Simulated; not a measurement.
TiOs: several calculations on one system

### Relaxation

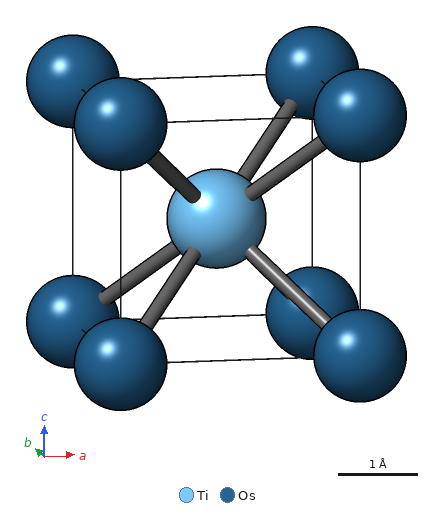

Solid TiOs (set up in Pm-3m), before the relaxation. A ball-and-stick model of the cell of the calculation, seen slightly off an axis.

Case: relaxed at -3 GPa.

Computed with DFT PBEsol, scalar-relativistic, plane waves, PAW.

The input:
```yaml
crystal:
  lattice:
    - [3.0911378213, 0.0, 0.0]
    - [0.0, 3.0911378213, 0.0]
    - [0.0, 0.0, 3.0911378213]
  atoms:
    - { symbol: Ti, position: [0.5, 0.5, 0.5] }
    - { symbol: Os, position: [0.0, 0.0, 0.0] }
basis:
  ecutwfc: 420
kpoints:
  mp_grid: { grid: [14, 14, 14] }
hamiltonian:
  xc: pbesol
scf:
  occupations: { method: gaussian, width: 0.1 }
output:
  forces: true
  stress: true
  eigenvalues: true
relax:
  adjacent_minimum: "off"
  f_tol: 0.008
  max_steps: 50
  cell: { stress_tol: 0.08, p_target: -3.0 }
```

Command:
```bash
dft run input.yaml --threads 1 --pin off --max-ram 2560MiB --backend cpu --events-out ev --progress --plain --runs-dir out
```

Q: Predict the outcome.

A: Over 2 accepted moves (4 points after the start) the energy falls by 7.8 meV per atom. With the target pressure of -3 GPa, the enthalpy E + pV changes by −3.2 meV per atom. All forces vanish by symmetry, so only the cell relaxes. The pressure goes from −7.11 to −3.00 GPa. The line search rejected the trial step at point 1 of the run, counted from 0. At 1 point the geometry stayed and the basis and grid were re-selected for the new cell (energy shift of 0.1 meV per atom at most each time). The atoms keep their places relative to the cell (all moves are under 0.005 Å). Cell: a = b = c 3.091 → 3.074 Å (−0.6 %). Volume −1.7 %. Among the contacts that change: Ti1–Ti1 3.091 → 3.074 Å, Ti1–Os2 2.677 → 2.662 Å. The space group stays Pm-3m (No. 221).

History of the run:

| step | E − E(0), meV/atom | pressure, GPa | volume, Å³/atom | note |
| --- | --- | --- | --- | --- |
| 0 | 0.00 | -7.11 | 14.768 |  |
| 1 | -8.51 | 2.51 | 14.223 | rejected |
| 2 | -7.72 | -3.15 | 14.530 |  |
| 3 | -7.88 | -3.00 | 14.522 |  |
| 4 | -7.81 | -3.00 | 14.522 | same geometry, new basis |

### Relaxation

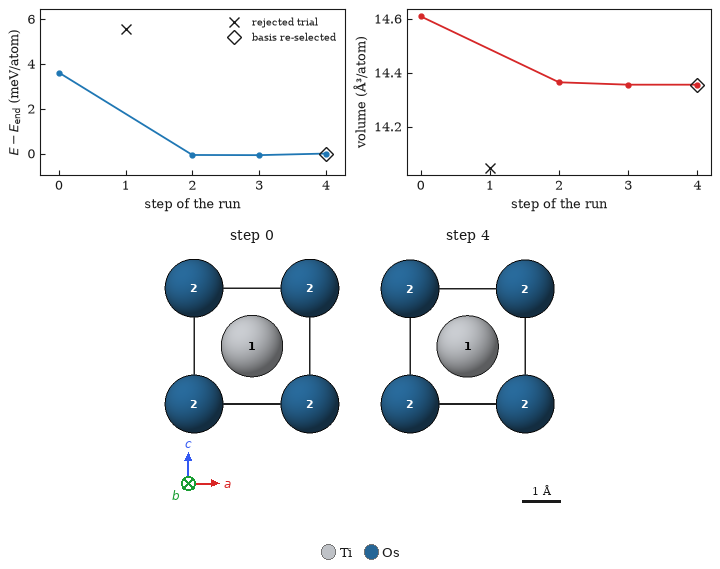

First and last geometry of a relaxation of crystalline TiOs (set up in Pm-3m), with the history of the run. A spheres-only model of the cell of the calculation, seen along the b axis.

All numbers below come from DFT PBEsol, scalar-relativistic, plane waves, PAW. Settings: plane-wave cutoff 420 eV; k-point mesh 14 × 14 × 14; occupations gaussian; smearing width 0.1 eV; no spin polarisation; cell and atoms relaxed; force threshold 0.005 eV/Å; at most 80 steps.

Q: What do the curves and the structures tell?

A: It converged. The energy falls by 3.6 meV per atom in 2 accepted moves (4 points after the start). All forces vanish by symmetry, so only the cell relaxes. The pressure goes from −4.49 to 0.00 GPa. The line search rejected the trial step at point 1 of the run, counted from 0. The SCF was repeated once at an unchanged geometry on a basis and grid sized afresh for the cell, which shifted the energy by 0.1 meV per atom at most. The atoms keep their places relative to the cell (all moves are under 0.005 Å). The volume changes by −1.7 %, with a = b = c 3.080 → 3.062 Å (−0.6 %). Near-neighbour distances that change, for instance: Ti1–Ti1 3.080 → 3.062 Å, Ti1–Os2 2.667 → 2.652 Å. The space group stays Pm-3m (No. 221).

### Series

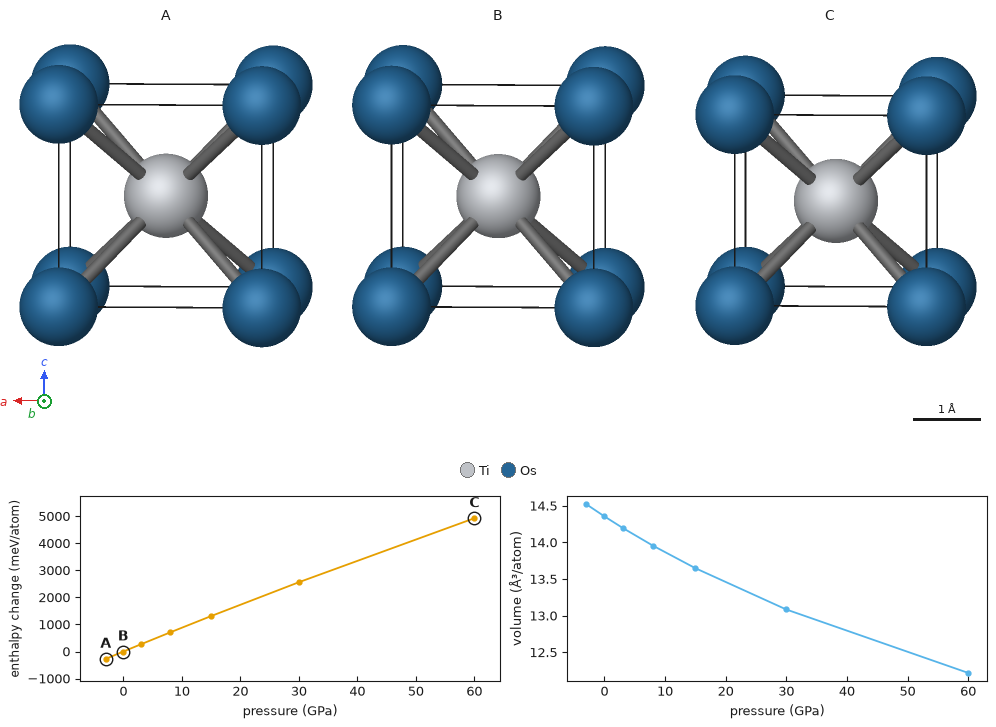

Members of a series of calculations on a crystal of TiOs (set up in Pm-3m), marked on the first curve. Style: ball-and-stick. Shown: the cell of the calculation, from a free direction.

Method: DFT PBEsol, scalar-relativistic, plane waves, PAW. (plane-wave cutoff 420 eV; k-point mesh 14 × 14 × 14; occupations gaussian; smearing width 0.1 eV; no spin polarisation)

Describe the series.

The structure is relaxed at several pressures. A (pressure −3.0 GPa): enthalpy change −270 meV/atom, volume 14.52 Å³ per atom. B (pressure 0.0 GPa): enthalpy change 0.0 meV/atom, volume 14.36 Å³ per atom. C (pressure 60.0 GPa): enthalpy change 4925 meV/atom, volume 12.22 Å³ per atom. The rest compares A with C. The volume changes by −15.9 %, with a = b = c 3.074 → 2.902 Å (−5.6 %). Near-neighbour distances before and after: Os–Ti 2.662 → 2.513 Å.

Timing: 7 of the runs behind this (inputs of 2 atoms) needed 13 to 21 s of wall time each (median 16 s), on one thread of Arm Neoverse V1 or Intel Xeon Platinum 8259CL (Skylake/Cascade Lake). Among them: PBEsol cell relaxation, 20 s. The hosts were shared, and the program was a development build.
